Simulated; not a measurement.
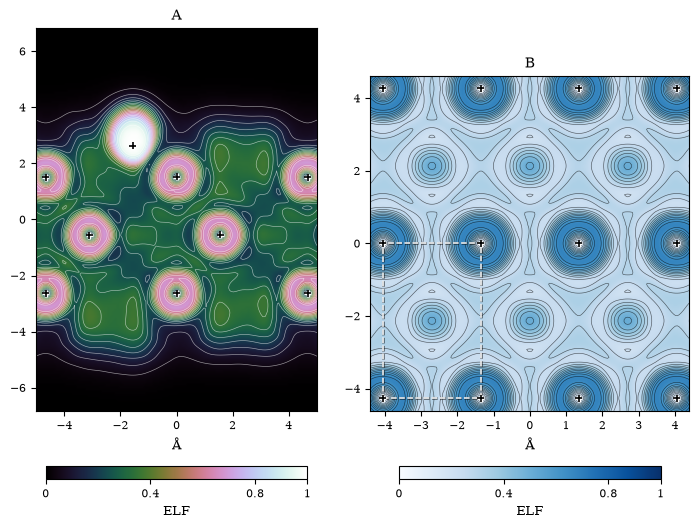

The electron localisation function of 2 systems, each on a plane through atoms (crosses mark nuclei in the plane).

Method: DFT PBE+D3(BJ), scalar-relativistic, plane waves, PAW.

System 1: Ru, the (100) plane of the conventional cell. Space group P6₃/mmc; computed without spin polarisation.

```
CELL_PARAMETERS angstrom
2.69759 0.00000 0.00000
-1.34880 2.33619 0.00000
0.00000 0.00000 4.26582
ATOMIC_POSITIONS crystal
Ru 0.33333 0.66667 0.25000
Ru 0.66667 0.33333 0.75000
```

System 2: HRu$_{12}$ (slab), the (110) plane of the calculation cell, a cut from vacuum to vacuum. Computed without spin polarisation.

```cif
data_structure
_symmetry_space_group_name_H-M 'P 1'
_symmetry_Int_Tables_number 1
_cell_length_a 5.3952
_cell_length_b 5.3952
_cell_length_c 23.2658
_cell_angle_alpha 90.000
_cell_angle_beta 90.000
_cell_angle_gamma 120.000
_cell_volume 586.49
loop_
_atom_site_label
_atom_site_type_symbol
_atom_site_fract_x
_atom_site_fract_y
_atom_site_fract_z
_atom_site_occupancy
Ru1 Ru 0.16667 0.33333 0.36534 1
Ru2 Ru 0.16667 0.83333 0.36534 1
Ru3 Ru 0.66667 0.33333 0.36534 1
Ru4 Ru 0.66667 0.83333 0.36534 1
Ru5 Ru 0.33334 0.16667 0.45438 1
Ru6 Ru 0.33333 0.66667 0.45471 1
Ru7 Ru 0.83333 0.16667 0.45438 1
Ru8 Ru 0.83333 0.66666 0.45438 1
Ru9 Ru 0.16671 0.33342 0.54396 1
Ru10 Ru 0.16671 0.83329 0.54396 1
Ru11 Ru 0.66667 0.33333 0.54286 1
Ru12 Ru 0.66658 0.83329 0.54396 1
H1 H 0.00000 0.00000 0.59135 1
```

Which map belongs to which system?

Panel A is system 2, HRu$_{12}$: the plane holds Ru and H. Ru–H (1.91 Å): the ELF climbs to about 1 towards the hydrogen. Panel B is system 1, Ru: the plane holds Ru. Ru–Ru (2.70 Å): the ELF is about 0.30 at the midpoint.

Wall time of the runs: PBE+D3(BJ) cell relaxation (2 atoms), 15 s on 2 threads of Intel Xeon Platinum 8259CL (Skylake/Cascade Lake); PBE+D3(BJ) relaxation (13 atoms), 3.9 min on 2 threads of Intel Xeon at 2.5 GHz (Skylake/Cascade Lake). Launch command: `dft run input.yaml --threads 2 --pin off --max-ram 5120MiB --backend cpu --events-out ev --progress --plain --runs-dir out`. The times give a sense of scale, and aren't a controlled comparison. The hosts were shared with other jobs. The program was a development build.
